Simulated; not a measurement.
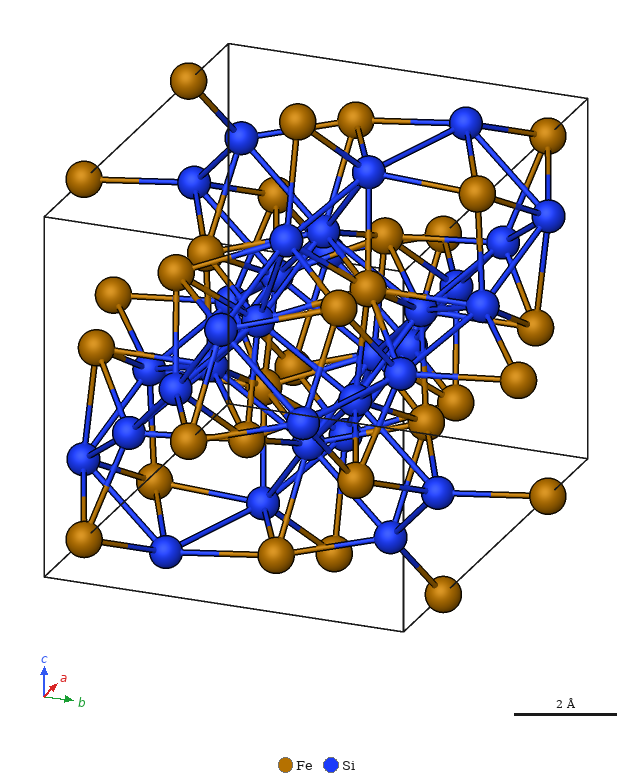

*The structure as given in the input (ball-and-stick view of the cell 2 times as large as that of the calculation, set on its symmetry axes, seen at an oblique angle). An atom can appear more than once, as a periodic image.*

Near neighbours in the periodic cell (some may lie outside the picture): Fe has 8 Si at 2.29 to 2.39 Å; Si has 4 Fe at 2.29 to 2.39 Å and 5 Si at 2.43 to 2.54 Å.

Band-structure calculation of FeSi₂ (part 1 of 2)

The run: band-structure calculation of FeSi₂ (24 atoms in the cell). Method and program: DFT LDA, scalar-relativistic, plane waves, PAW, no spin polarisation.

The structure derives from an entry of the Crystallography Open Database.

## The program's output
```
scf.n_extra_bands = 60 over 96 filled bands (N_el = 192.0): the run solves 156 bands
Engine: dft, x86_64-unknown-linux-gnu
Pseudopotentials: kind: paw
Pseudopotential: Fe, paw, valence charge 16, recommended cutoff 420 eV (normal), Fe.paw
Pseudopotential: Si, paw, valence charge 4, recommended cutoff 420 eV (normal), Si.paw
Functional definition: SPW92
  exchange = slater_x
  correlation = pw_c
Crystal: 24 atoms, lattice volume = 285.982 Å³
Basis set: ecut = 420 eV, 5621 PW (Γ)
Bands: 156, of which v1, the nominal top of the filled ones, is band 96 counted from 1 (95 counted from 0)
Symmetry: 8 space group operations
Space group: Cmce (ITA 64), of the structure as read, at distance tolerance 6.6e-5 Å
k-points: 39 of 144
Non-local potential: Fe, projectors of the file, l = 0: 3, l = 1: 2, l = 2: 3, l = 3: 1
Non-local potential: Si, projectors of the file, l = 0: 2, l = 1: 2, l = 2: 2
PAW form: soft (Blöchl's): semilocal exchange-correlation on the pseudo side does not see the compensation charge
PAW frozen core: Fe, regenerated for the run's functional, and the local potential with it (the file was generated under x = pbe(κ = 0.804, μ = 0.2195149727645171), c = pbe(β = 0.06672455060314922))
PAW frozen core: Si, regenerated for the run's functional, and the local potential with it (the file was generated under x = pbe(κ = 0.804, μ = 0.2195149727645171), c = pbe(β = 0.06672455060314922))
PAW one-centre angular grid: Fe, 590 points (default); XC on 64 Gauss nodes
PAW one-centre angular grid: Si, 110 points (default); XC on 64 Gauss nodes
Initial density: superposition of atomic densities (neutral atoms: chi_scale 0, normalization atom), corrected by the library's trained network
Initial wavefunctions: pseudopotential atomic-orbital guess
Functional: x = slater, c = lda
SCF iter   1: F=—  HF=-45112.661785 eV  |F-HF|=—  |Δ(HF+E_count)|=         —  Δρ=1.97e-2  dr2=7.81e-1  ethr=1.77e-3  ⟨swp⟩=5.8  Hψ=26284  notcnv=0  defer=641
preconditioner: auto → Resta (q_TF=auto, 2.553 Å⁻¹)  ε∞=7.1  [insulator: Δε(μ)=0.795 eV  Ē_g=10.086 eV  σ=0.020 eV  W_gap=1.00  n_scr=74 (ndim 8)  ℏωp=24.8 eV  f_vac=0.000  D(μ)=0.00/eV (n_scr^D=0)  ε∞_Penn≈7.1]
SCF iter   2: F=—  HF=-45112.572982 eV  |F-HF|=—  |Δ(HF+E_count)|=   8.88e-2  Δρ=7.91e-3  dr2=1.40e-1  ethr=4.07e-4  ⟨swp⟩=2.0  Hψ=7273  notcnv=0  defer=2087
SCF iter   3: F=—  HF=-45112.553571 eV  |F-HF|=—  |Δ(HF+E_count)|=   1.94e-2  Δρ=8.44e-4  dr2=2.01e-3  ethr=7.29e-5  ⟨swp⟩=2.0  Hψ=5755  notcnv=0  defer=2087
SCF iter   4: F=—  HF=-45112.552891 eV  |F-HF|=—  |Δ(HF+E_count)|=   6.80e-4  Δρ=1.96e-4  dr2=1.18e-4  ethr=1.05e-6  ⟨swp⟩=2.0  Hψ=6746  notcnv=0  defer=2087
SCF iter   5: F=—  HF=-45112.552856 eV  |F-HF|=—  |Δ(HF+E_count)|=   3.56e-5  Δρ=6.65e-5  dr2=9.63e-6  ethr=6.16e-8  ⟨swp⟩=2.6  Hψ=7394  notcnv=0  defer=2087
SCF iter   6: F=—  HF=-45112.552875 eV  |F-HF|=—  |Δ(HF+E_count)|=   1.90e-5  Δρ=1.77e-5  dr2=6.66e-7  ethr=5.01e-9  ⟨swp⟩=2.1  Hψ=5861  notcnv=0  defer=2087
SCF iter   7: F=-45112.552874 eV  HF=-45112.552875 eV  |F-HF|=4.60e-8  |Δ(HF+E_count)|=   1.67e-8  Δρ=5.78e-6  dr2=7.51e-8  ethr=5.21e-11  ⟨swp⟩=15.2  Hψ=45686  notcnv=0
SCF 1 converged in 7 iterations: F = -45112.552874 eV  dr2 = 7.51e-8
  greatest PAW one-centre occupation: 1.001 electrons in one spin orbital (limit 2), on the Fe atom at site 7 (counted from 0), in its partial waves of l = 1
NSCF: frozen V_eff on 114 k-points
NSCF: frozen V_eff on 100 k-points
SCF converged after 7 iterations
Free energy (F): -45112.552874 eV
Harris-Foulkes:  -45112.552875 eV  (|F-HF|=4.60e-8)
Internal energy: -45112.552874 eV  (E = F + TS)
E sigma→0 (E₀):  -45112.552874 eV
Fermi energy:    14.328358 eV
--- Per-component energies (eV) ---
  E_band       = -1732.588162
  E_kinetic    = 3610.546694
  E_local      = -24114.791266  (includes V_loc(G=0)·N_el)
  E_nonlocal   = 2144.095273
  E_hartree    = 10540.046451
  E_xc         = -1874.156479
  E_vxc        = -2045.869324  (∫ρ·V_xc dr)
  E_paw        = -18204.851971  (= ΣΔE_a)
  E_vpaw       = -2406.684764  (= ΣTr[D̂ρ^β])
  E_aug_tail   = 0.007330  (compensation charges beyond the density's cutoff)
  E_ewald      = -17218.010483
  E_core_change = 4.561577  (= ΣΔE_core)
  E_smearing   = -0.000000  (= −TS)
  E_closure    = -0.000000  (closes the sum)
  Σ components = -45112.552874   (vs F -45112.552874, Δ=0.00e0)
--- Forces (eV/Å), atoms counted from 1 ---
  atom   1  Fe    -0.00000000     0.00179217     0.00018419
  atom   2  Fe    -0.00000000    -0.00179217     0.00018419
  atom   3  Fe    -0.00000000    -0.00179217    -0.00018419
  atom   4  Fe    -0.00000000     0.00179217    -0.00018419
  atom   5  Fe    -0.00019679     0.00000000     0.00000000
  atom   6  Fe     0.00019679    -0.00000000    -0.00000000
  atom   7  Fe     0.00019679    -0.00000000    -0.00000000
  atom   8  Fe    -0.00019679     0.00000000     0.00000000
  atom   9  Si    -0.00043358    -0.00118119     0.00033839
  atom  10  Si     0.00043358     0.00118119     0.00033839
  atom  11  Si    -0.00043358     0.00118119    -0.00033839
  atom  12  Si     0.00043358    -0.00118119    -0.00033839
  atom  13  Si     0.00043358     0.00118119    -0.00033839
  atom  14  Si    -0.00043358    -0.00118119    -0.00033839
  atom  15  Si     0.00043358    -0.00118119     0.00033839
  atom  16  Si    -0.00043358     0.00118119     0.00033839
  atom  17  Si     0.00006288    -0.00008172    -0.00016566
  atom  18  Si    -0.00006288     0.00008172    -0.00016566
  atom  19  Si     0.00006288     0.00008172     0.00016566
  atom  20  Si    -0.00006288    -0.00008172     0.00016566
  atom  21  Si    -0.00006288     0.00008172     0.00016566
  atom  22  Si     0.00006288    -0.00008172     0.00016566
  atom  23  Si    -0.00006288    -0.00008172    -0.00016566
  atom  24  Si     0.00006288     0.00008172    -0.00016566
  max |Σ_I F_I| component: 5.55e-17 eV/Å
--- Stress (GPa, compression-positive) ---
       -0.000157      -0.000000       0.000000
       -0.000000       0.004189       0.000000
        0.000000       0.000000      -0.001797
  P = ⅓ Tr σ = 0.0007 GPa (0.007 kbar)
--- Band table (eV; the first three rows and the last of 39) ---
  k-point 0: bands = ["-71.8499", "-71.8499", "-71.8498", "-71.8498", "-71.8048", "-71.8048", "-71.8048", "-71.8047", "-38.5331", "-38.5325", "-38.5320", "-38.5314", "-38.5189", "-38.5178", "-38.5177", "-38.5172", "-38.3419", "-38.3416", "-38.3416", "-38.3412", "-38.2230", "-38.2229", "-38.2180", "-38.2166", "-38.2088", "-38.2074", "-38.1947", "-38.1937", "-38.1862", "-38.1859", "-38.1787", "-38.1783", "0.2367", "2.4523", "2.5274", "3.6940", "3.7741", "3.9383", "4.5655", "5.3703", "5.4241", "5.4819", "5.6477", "5.8083", "6.4433", "6.5058", "7.0649", "7.4236", "7.5896", "7.9397", "8.0425", "8.3768", "8.6648", "9.1071", "9.3582", "9.3882", "10.0055", "10.3462", "10.3655", "10.5464", "10.7878", "10.7967", "10.9135", "11.0589", "11.1897", "11.2521", "11.3651", "11.4014", "11.6937", "11.7888", "11.8629", "11.9575", "11.9764", "12.0169", "12.1121", "12.1396", "12.1558", "12.2694", "12.2900", "12.4314", "12.5236", "12.5509", "12.5815", "12.6429", "12.6497", "12.7098", "12.9263", "13.0056", "13.0920", "13.1372", "13.1382", "13.3001", "13.3023", "13.5632", "13.5960", "13.7808", "14.7232", "14.8368", "14.9859", "15.0234", "15.7179", "15.7950", "15.8254", "16.2507", "16.3995", "16.5552", "16.6767", "16.9194", "17.0459", "17.2256", "17.3543", "17.3587", "17.3857", "17.4701", "18.0123", "18.0514", "18.0551", "18.3245", "18.4292", "18.4781", "18.7330", "18.8210", "19.1842", "19.1932", "19.3226", "19.3697", "19.6164", "19.7663", "20.0337", "20.6390", "20.6985", "20.7949", "20.8624", "21.1752", "21.2537", "21.3859", "21.5212", "21.6961", "21.8767", "21.8911", "22.6768", "22.9770", "23.4583", "23.5670", "23.8317", "23.8339", "23.9799", "23.9976", "24.1172", "24.6391", "24.6796", "25.1004", "25.1121", "25.2330", "25.3115", "25.3254"]
  k-point 1: bands = ["-71.8499", "-71.8499", "-71.8498", "-71.8498", "-71.8048", "-71.8048", "-71.8048", "-71.8047", "-38.5329", "-38.5323", "-38.5322", "-38.5315", "-38.5188", "-38.5180", "-38.5176", "-38.5173", "-38.3419", "-38.3417", "-38.3415", "-38.3413", "-38.2230", "-38.2230", "-38.2178", "-38.2168", "-38.2086", "-38.2076", "-38.1946", "-38.1938", "-38.1861", "-38.1859", "-38.1787", "-38.1783", "0.3870", "1.5472", "3.5515", "3.7880", "3.8985", "3.9758", "4.5315", "5.1679", "5.2210", "5.2234", "5.5150", "5.7784", "6.3091", "6.5923", "6.7218", "7.6454", "7.8558", "8.2133", "8.4032", "8.5259", "8.9756", "9.0538", "9.4668", "9.7757", "9.9005", "9.9086", "10.1710", "10.3184", "10.4025", "10.8155", "10.8317", "11.0185", "11.0964", "11.1130", "11.5215", "11.6556", "11.6781", "11.7096", "11.7335", "11.7593", "11.8794", "11.9117", "12.0585", "12.0926", "12.1816", "12.1930", "12.3633", "12.3842", "12.5218", "12.5519", "12.6365", "12.6536", "12.7218", "12.7304", "12.8425", "12.9299", "13.0769", "13.1944", "13.2360", "13.3154", "13.4070", "13.4868", "13.6547", "13.9108", "14.6777", "14.8708", "15.0258", "15.1937", "15.4402", "15.7367", "15.8014", "16.0744", "16.1669", "16.5356", "16.7541", "17.1722", "17.1729", "17.2044", "17.2135", "17.6116", "17.8133", "17.9752", "17.9943", "18.0386", "18.1400", "18.4333", "18.4988", "18.5462", "18.6618", "18.7925", "18.9598", "18.9948", "19.0793", "19.5788", "19.8798", "19.9228", "20.3199", "20.6797", "20.9946", "21.0690", "21.1649", "21.2466", "21.3182", "21.8132", "21.8522", "21.8653", "21.9802", "22.2653", "22.3554", "22.4415", "22.6540", "22.8689", "23.3086", "23.4719", "23.5336", "23.5499", "23.7831", "24.0479", "24.3655", "24.6313", "24.9067", "25.0098", "25.3999", "25.4986"]
```

Time and hardware: the LDA single point behind this (24 atoms in its input) took 2.3 min (wall time) on 8 threads of Intel Xeon at 2.5 GHz (Skylake/Cascade Lake), with a peak memory of 4.1 GiB. Launch command: `dft run input.yaml --threads 8 --pin off --max-ram 22528MiB --backend cpu --events-out ev --progress --plain --runs-dir out`. The host was shared with other jobs. The program was a development build.
